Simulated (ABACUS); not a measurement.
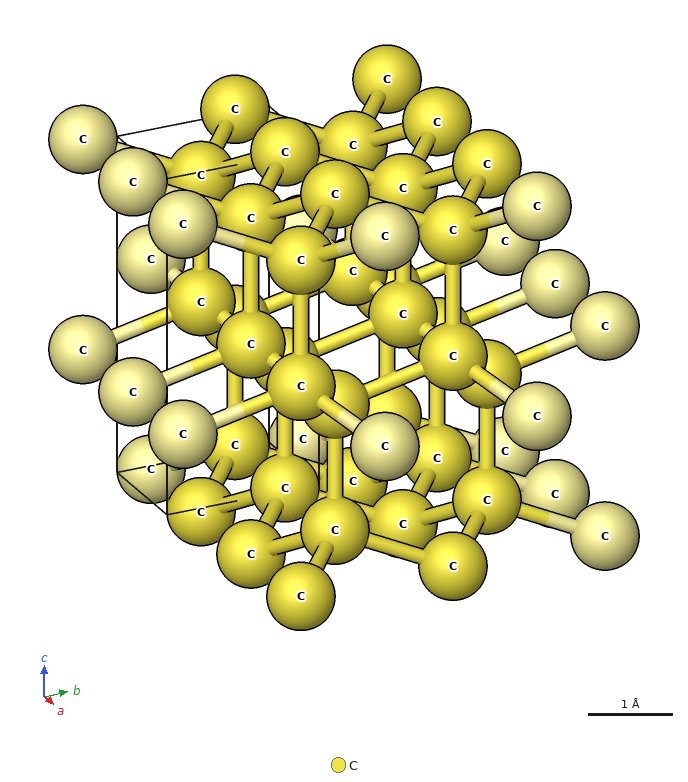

*The structure (ball-and-stick view of the cell of the calculation, repeated 3 × 2 × 1, seen slightly off an axis; neighbours outside the cell are drawn fainter).*

**Band-structure run of C**

The run: band-structure run of C (P6₃/mmc, 4 atoms in the cell). Method and program: Kohn-Sham DFT of a periodic cell, PBE, PseudoDojo NC SR 0.5 PBE standard, no spin polarisation (ABACUS 3.10.1).

The structure derives from an entry of the Crystallography Open Database. It belongs to a series of runs on one base structure; here: bands on the converged density.

### The input
```
INPUT_PARAMETERS
suffix              C
calculation         nscf
basis_type          lcao
pseudo_dir          ./
orbital_dir         ./
symmetry            -1
dft_functional      pbe
ecutwfc             100.0
pseudo_rcut         10
nspin               1
nbands              18
ks_solver           genelpa
smearing_method     fd
smearing_sigma      0.00367493
scf_thr             1e-07
scf_nmax            100
mixing_type         broyden
mixing_beta         0.7
init_chg            file
out_band            1
```

### File STRU
```
ATOMIC_SPECIES
C 12.0110 C.upf

NUMERICAL_ORBITAL
C_confined-atom_6au_3s3p2d1f.orb

LATTICE_CONSTANT
1.8897261246

LATTICE_VECTORS
2.5221000000 0.0000000000 0.0000000000
-1.2610500000 2.1842026709 0.0000000000
0.0000000000 0.0000000000 4.1186000000

ATOMIC_POSITIONS
Direct

C
0.0
4
0.6666666667 0.3333333333 0.9375000000 1 1 1
0.3333333333 0.6666666667 0.4375000000 1 1 1
0.6666666667 0.3333333333 0.5625000000 1 1 1
0.3333333333 0.6666666667 0.0625000000 1 1 1
```

### File KPT
```
K_POINTS
12
Line
0.00000000 0.00000000 0.00000000 10 // G
0.50000000 0.00000000 0.00000000 10 // M
0.33333333 0.33333333 0.00000000 10 // K
0.00000000 0.00000000 0.00000000 10 // G
0.00000000 0.00000000 0.50000000 10 // A
0.50000000 0.00000000 0.50000000 10 // L
0.33333333 0.33333333 0.50000000 10 // H
0.00000000 0.00000000 0.50000000 1 // A
0.50000000 0.00000000 0.50000000 10 // L
0.50000000 0.00000000 0.00000000 1 // M
0.33333333 0.33333333 0.00000000 10 // K
0.33333333 0.33333333 0.50000000 1 // H
```

Machine: 4 threads of Intel Xeon @ 2.50GHz (Skylake/Cascade Lake), 16 GiB of memory available, shared host.

Launch command:
```bash
OMP_NUM_THREADS=1 mpirun -np 4 abacus > log
```

### What the program printed
```
ABACUS v3.10.1

               Atomic-orbital Based Ab-initio Computation at UStc

 ------------------------------------------------------------------------------------

 READING GENERAL INFORMATION
                           global_out_dir = OUT.C/
                           global_in_card = INPUT
                               pseudo_dir = ./
                              orbital_dir = ./
                                    DSIZE = 4
                                    GSIZE = 1

 READING UNITCELL INFORMATION
                                    ntype = 1
                  lattice constant (Bohr) = 1.88973
              lattice constant (Angstrom) = 1

 READING ATOM TYPE 1
                               atom label = C
                      L=0, number of zeta = 3
                      L=1, number of zeta = 3
                      L=2, number of zeta = 2
                      L=3, number of zeta = 1
             number of atom for this type = 4

                        TOTAL ATOM NUMBER = 4
DIRECT COORDINATES
    atom                   x                   y                   z     mag                  vx                  vy                  vz
taud_C1            0.6666666667        0.3333333333        0.9375000000  0.0000        0.0000000000        0.0000000000        0.0000000000
taud_C2            0.3333333333        0.6666666667        0.4375000000  0.0000        0.0000000000        0.0000000000        0.0000000000
taud_C3            0.6666666667        0.3333333333        0.5625000000  0.0000        0.0000000000        0.0000000000        0.0000000000
taud_C4            0.3333333333        0.6666666667        0.0625000000  0.0000        0.0000000000        0.0000000000        0.0000000000

                          Volume (Bohr^3) = 153.109
                             Volume (A^3) = 22.6884

 Lattice vectors: (Cartesian coordinate: in unit of a_0)
              +2.5221                  +0                  +0
             -1.26105             +2.1842                  +0
                   +0                  +0             +4.1186
 Reciprocal vectors: (Cartesian coordinate: in unit of 2 pi/a_0)
            +0.396495           +0.228916                  -0
                   -0           +0.457833                  -0
                   +0                  -0           +0.242801
 The esolver type has been set to : ksdft_lcao

                PAO radial cut off (Bohr) = 10

 Read in pseudopotential file is C.upf
                     pseudopotential type = NC
          exchange-correlation functional = PBE
                 nonlocal core correction = 1
                        valence electrons = 4
                                     lmax = 1
                           number of zeta = 2
                     number of projectors = 4
                           L of projector = 0
                           L of projector = 0
                           L of projector = 1
                           L of projector = 1
     initial pseudo atomic orbital number = 16

 SETUP THE ELECTRONS NUMBER
             electron number of element C = 4
       total electron number of element C = 16
            AUTOSET number of electrons:  = 16
                           occupied bands = 8
                                   NLOCAL = 116
                                   NBANDS = 18
                                   NBANDS = 18
                                   NLOCAL = 116

 SETUP THE PLANE WAVE BASIS
 energy cutoff for charge/potential (unit:Ry) = 400
            fft grid for charge/potential = [ 32, 32, 50 ]
                        fft grid division = [ 4, 4, 5 ]
        big fft grid for charge/potential = [ 8, 8, 10 ]
                                     nbxx = 192
                                     nrxx = 15360

 SETUP PLANE WAVES FOR CHARGE/POTENTIAL
                    number of plane waves = 20629
                         number of sticks = 637

 PARALLEL PW FOR CHARGE/POTENTIAL
     PROC   COLUMNS(POT)             PW
        1            159           5157
        2            159           5157
        3            159           5157
        4            160           5158
 --------------- sum -------------------
        4            637          20629
                            number of |g| = 975
                                  max |g| = 36.112
                                  min |g| = 0.209611

----------- Double Check Mixing Parameters Begin ------------
mixing_type: broyden
mixing_beta: 0.7
mixing_gg0: 1
mixing_gg0_min: 0.1
mixing_ndim: 8
----------- Double Check Mixing Parameters End ------------

 SETUP K-POINTS
                                    nspin = 1
                                   nkstot = 93
K-POINTS DIRECT COORDINATES
 KPOINTS    DIRECT_X    DIRECT_Y    DIRECT_Z  WEIGHT
       1  0.00000000  0.00000000  0.00000000  1.0000
       2  0.05000000  0.00000000  0.00000000  1.0000
       3  0.10000000  0.00000000  0.00000000  1.0000
       4  0.15000000  0.00000000  0.00000000  1.0000
       5  0.20000000  0.00000000  0.00000000  1.0000
       6  0.25000000  0.00000000  0.00000000  1.0000
       7  0.30000000  0.00000000  0.00000000  1.0000
       8  0.35000000  0.00000000  0.00000000  1.0000
       9  0.40000000  0.00000000  0.00000000  1.0000
      10  0.45000000  0.00000000  0.00000000  1.0000
      11  0.50000000  0.00000000  0.00000000  1.0000
      12  0.48333333  0.03333333  0.00000000  1.0000
      13  0.46666667  0.06666667  0.00000000  1.0000
      14  0.45000000  0.10000000  0.00000000  1.0000
      15  0.43333333  0.13333333  0.00000000  1.0000
      16  0.41666666  0.16666666  0.00000000  1.0000
      17  0.40000000  0.20000000  0.00000000  1.0000
      18  0.38333333  0.23333333  0.00000000  1.0000
      19  0.36666666  0.26666666  0.00000000  1.0000
      20  0.35000000  0.30000000  0.00000000  1.0000
      21  0.33333333  0.33333333  0.00000000  1.0000
      22  0.30000000  0.30000000  0.00000000  1.0000
      23  0.26666666  0.26666666  0.00000000  1.0000
      24  0.23333333  0.23333333  0.00000000  1.0000
      25  0.20000000  0.20000000  0.00000000  1.0000
      26  0.16666666  0.16666666  0.00000000  1.0000
      27  0.13333333  0.13333333  0.00000000  1.0000
      28  0.10000000  0.10000000  0.00000000  1.0000
      29  0.06666667  0.06666667  0.00000000  1.0000
      30  0.03333333  0.03333333  0.00000000  1.0000
[... 63 further k points ...]

           k-point number in this process = 93
       minimum distributed K point number = 93

[... K-POINTS CARTESIAN COORDINATES: 93 rows ...]

[... K-POINTS DIRECT COORDINATES: 93 rows ...]

 SETUP PLANE WAVES FOR WAVE FUNCTIONS
     energy cutoff for wavefunc (unit:Ry) = 100
              fft grid for wave functions = [ 32, 32, 50 ]
                    number of plane waves = 3405
                         number of sticks = 187

 PARALLEL PW FOR WAVE FUNCTIONS
     PROC   COLUMNS(POT)             PW
        1             46            848
        2             47            851
        3             47            853
        4             47            853
 --------------- sum -------------------
        4            187           3405

 SET NONLOCAL PSEUDOPOTENTIAL PROJECTORS
 max number of nonlocal projetors among all species is 4

 -------------------------------------------
 NONSELF-CONSISTENT
 -------------------------------------------

 SETUP SEARCHING RADIUS FOR PROGRAM TO SEARCH ADJACENT ATOMS
                  longest orb rcut (Bohr) = 6
   longest nonlocal projector rcut (Bohr) = 1.3
                     search radius (Bohr) = 14.6
              searching radius is (Bohr)) = 14.6
         searching radius unit is (Bohr)) = 1.89
                         PeriodicBoundary = 1
                        Radius(unit:lat0) = 7.73
                                   glayer = [ 5, 5, 3 ]
                             glayer_minus = [ 4, 4, 2 ]

Find the coordinate range of the input atom(unit:lat0).
                                  min_tau = [ -15.1, -8.01, -7.98 ]
                                  max_tau = [ 16.4, 10.2, 12.1 ]
                                BoxNumber = [ 9, 9, 5 ]

 SETUP EXTENDED REAL SPACE GRID FOR GRID INTEGRATION
                          real space grid = [ 32, 32, 50 ]
                 big cell numbers in grid = [ 8, 8, 10 ]
             meshcell numbers in big cell = [ 4, 4, 5 ]
                        extended fft grid = [ 12, 12, 8 ]
                dimension of extened grid = [ 33, 33, 27 ]
                            UnitCellTotal = 75
              Atom number in sub-FFT-grid = 4
    Local orbitals number in sub-FFT-grid = 116
                                ParaV.nnr = 174084
                                 init_chg = file
 try to read charge from file
 Read in the charge density: OUT.C//C-CHARGE-DENSITY.restart

 LCAO ALGORITHM --------------- ION=   1  ELEC=   1--------------------------------
[... levels at 93 k points of this process ...]

 Density error is 0.00000000000
----------------------------------------------------------
     Energy           Rydberg                 eV
----------------------------------------------------------
 E_KohnSham     -47.9782696445       -652.7778473451
 E_KS(sigma->0) -47.9782696445       -652.7778473451
 E_Harris       -47.9782696445       -652.7778473451
 E_band         5.3030928486         72.1522797636
 E_one_elec     16.5302269430        224.9052756586
 E_Hartree      3.9258377449         53.4137627546
 E_xc           -17.3608376938       -236.2063146891
 E_Ewald        -51.0734966386       -694.8905710691
 E_entropy(-TS) -0.0000000000        -0.0000000001
 E_descf        0.0000000000         0.0000000000
 E_exx          0.0000000000         0.0000000000
 E_Fermi        1.1797517113         16.0513454989
----------------------------------------------------------

 charge density convergence is achieved
 final etot is -652.77784735 eV
 EFERMI = 16.051345499 eV

 STATE ENERGY(eV) AND OCCUPATIONS    NSPIN == 1
 1/93 kpoint (Cartesian) = 0.0000 0.0000 0.0000 (651 pws)
       1       -8.11523      0.0215054
       2       -2.31123      0.0215054
       3     -0.0670598      0.0215054
       4        10.3578      0.0215054
       5        10.3578      0.0215054
       6        13.1935      0.0215054
       7        13.6432      0.0215054
       8        13.6432      0.0215054
       9        18.4486    3.23948e-23
      10        18.4486    3.23948e-23
      11        19.5206    1.58142e-32
      12        21.3415    2.41556e-48
      13        23.2267    1.01940e-64
      14        23.2267    1.01940e-64
      15        27.6627        0.00000
      16        31.3077        0.00000
      17        31.6778        0.00000
      18        33.8667        0.00000

 2/93 kpoint (Cartesian) = 0.019825 0.011446 0.0000 (657 pws)
       1       -8.06401      0.0215054
       2       -2.25617      0.0215054
       3     -0.0104862      0.0215054
       4        10.0363      0.0215054
       5        10.2263      0.0215054
       6        13.0895      0.0215054
       7        13.3738      0.0215054
       8        13.5273      0.0215054
       9        18.5087    9.73712e-24
      10        18.6210    1.03090e-24
      11        19.6393    1.47167e-33
      12        21.5435    4.24935e-50
      13        23.2840    3.24102e-65
      14        23.4266    1.86902e-66
      15        27.7311        0.00000
      16        31.2150        0.00000
      17        31.6023        0.00000
      18        33.1648        0.00000

 3/93 kpoint (Cartesian) = 0.039649 0.022892 0.0000 (661 pws)
       1       -7.89237      0.0215054
       2       -2.09117      0.0215054
       3       0.157794      0.0215054
       4        9.17269      0.0215054
       5        9.87373      0.0215054
       6        12.6493      0.0215054
       7        12.7957      0.0215054
       8        13.2127      0.0215054
       9        18.5975    1.64754e-24
      10        19.0839    9.81830e-29
      11        19.9332    4.12419e-36
      12        22.1171    4.43092e-55
      13        23.4346    1.59415e-66
      14        23.9881    2.48364e-71
      15        27.9439        0.00000
      16        30.5170        0.00000
      17        31.3798        0.00000
      18        32.4517        0.00000

 4/93 kpoint (Cartesian) = 0.059474 0.034337 0.0000 (669 pws)
       1       -7.59435      0.0215054
       2       -1.81679      0.0215054
       3       0.432828      0.0215054
       4        7.96934      0.0215054
       5        9.39060      0.0215054
       6        11.6308      0.0215054
       7        12.3395      0.0215054
       8        12.7741      0.0215054
       9        18.6132    1.20434e-24
      10        19.7113    3.49019e-34
      11        20.2995    2.71370e-39
      12        22.9049    6.35261e-62
      13        23.6284    3.30537e-68
      14        24.8202    1.47009e-78
      15        28.3107        0.00000
      16        29.2837        0.00000
      17        31.0239        0.00000
      18        32.2275        0.00000

 5/93 kpoint (Cartesian) = 0.079299 0.045783 0.0000 (663 pws)
       1       -7.17375      0.0215054
       2       -1.43409      0.0215054
       3       0.803340      0.0215054
       4        6.60026      0.0215054
       5        8.86320      0.0215054
       6        10.4502      0.0215054
       7        11.7434      0.0215054
       8        12.2878      0.0215054
       9        18.5510    4.17824e-24
      10        20.3653    7.27187e-40
      11        20.6808    1.32239e-42
      12        23.5769    9.25265e-68
      13        23.8201    7.15149e-70
      14        25.8199    3.04875e-87
      15        28.3614        0.00000
      16        28.8077        0.00000
      17        30.5733        0.00000
      18        32.0462        0.00000

 6/93 kpoint (Cartesian) = 0.099124 0.057229 0.0000 (671 pws)
       1       -6.63410      0.0215054
       2      -0.944842      0.0215054
       3        1.24117      0.0215054
       4        5.19393      0.0215054
       5        8.35322      0.0215054
       6        9.19497      0.0215054
       7        11.0316      0.0215054
       8        11.8117      0.0215054
       9        18.4394    3.89369e-23
      10        20.9351    8.18303e-45
      11        21.0564    7.22789e-46
      12        23.6982    8.17998e-69
      13        23.9957    2.13219e-71
      14        26.8892        0.00000
      15        28.2855        0.00000
      16        29.2456        0.00000
      17        30.2114        0.00000
      18        31.9811        0.00000

[... levels at 87 further k points ...]

 --------------------------------------------
 !FINAL_ETOT_IS -652.7778473451203 eV
 --------------------------------------------

 Output bands in file: OUT.C/BANDS_1.dat
```

### Standard output
```
ABACUS v3.10.1

               Atomic-orbital Based Ab-initio Computation at UStc

 UNIFORM GRID DIM        : 32 * 32 * 50
 UNIFORM GRID DIM(BIG)   : 8 * 8 * 10
 ---------------------------------------------------------
 ---------------------------------------------------------
 SPIN    KPOINTS         PROCESSORS  THREADS     NBASE
 1       93              4           4           116
 ---------------------------------------------------------
 Use Systematically Improvable Atomic bases
 ---------------------------------------------------------
 ELEMENT ORBITALS        NBASE       NATOM       XC
 C       3s3p2d1f-6au    29          4
 ---------------------------------------------------------
 Initial plane wave basis and FFT box
 ---------------------------------------------------------
 -------------------------------------------
 NONSELF-CONSISTENT :
 -------------------------------------------
 START CHARGE      : file
 ITER       ETOT/eV          EDIFF/eV         DRHO     TIME/s
 GE1     -6.52777847e+02   0.00000000e+00   0.0000e+00   3.18
```

### Results in brief

```csv
quantity,value
outcome,converged
space group (tolerance 0.01 Å),P6₃/mmc (194)
electrons treated,16
Fermi energy of the self-consistent step,16.122 eV
gap on the band path,3.45 eV
wall time,3.9 s (CPU time 15 s)
peak memory,0.4 GiB
```

### Notes

Points of doubt noted for this run: home made orbitals.
